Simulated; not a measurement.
Given this structure:

```xyz
2
Lattice="2.9385 0.0000 0.0000 0.0000 4.6506 0.0000 -1.4692 0.0000 2.5448" Properties=species:S:1:pos:R:3 pbc="T T T"
Ti    0.1061    3.4880    1.8026
Ti    1.3632    1.1627    0.7422
```

Before looking at a picture, describe the arrangement of atoms.

Answer. The element is titanium. The symmetry is that of P2_1/m (No. 11), on a primitive monoclinic lattice. The cell holds two atoms.

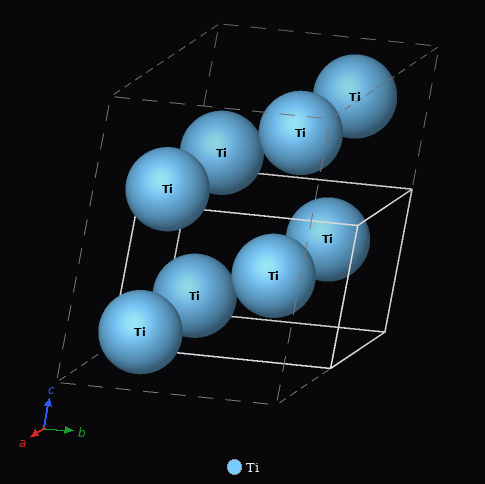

Structure drawing (spheres-only), viewed slightly off an axis. The conventional unit cell (solid box) is repeated to 2×1×2 cells.

The cell started as a structure as deposited in the Crystallography Open Database. The cell was then strained or its atoms displaced on purpose. A calculation with the program used it as input.

Cost: the PBE single point behind this (2 atoms in its input) took 30 s of wall time on 2 threads of Arm Neoverse V2, with a peak memory of 1.2 GiB. The host was shared, so the time is rough. The program was a development build.
